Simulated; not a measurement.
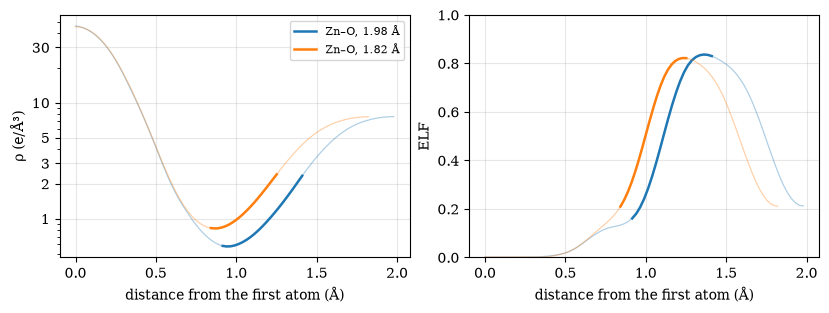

Figure. ZnO. Valence charge density (pseudo) and ELF along straight lines between neighbouring atoms. Thin, pale parts lie inside the atomic spheres.

Space group Cc; not relaxed (largest force 1.7 eV/Å); computed pressure about 3 GPa in this cell.

Level of theory: DFT r2SCAN, scalar-relativistic, plane waves, PAW.

In a PAW calculation such maps are meaningful between the atoms, not at the nuclei.

What can be read from the curves?

Answer. Zn–O (1.98 Å): ρ at the midpoint is about 0.59 e/Å³; the ELF peaks at about 0.85 in the valence shell of O, 0.6 Å from its nucleus, and is about 0.25 at the midpoint (no shared electron pair shows on this line).
Zn–O (1.82 Å): the density is about 0.84 e/Å³ at the midpoint; the ELF peaks at about 0.80 in the valence shell of O, 0.6 Å from its nucleus, and is about 0.30 at the midpoint.

Cost: the r2SCAN single point behind this (8 atoms in its input) needed 45 s (wall time) on 2 threads of AMD EPYC 9R45 (Zen 5), with a peak memory of 1.3 GiB. The host was shared, and the program was a development build.
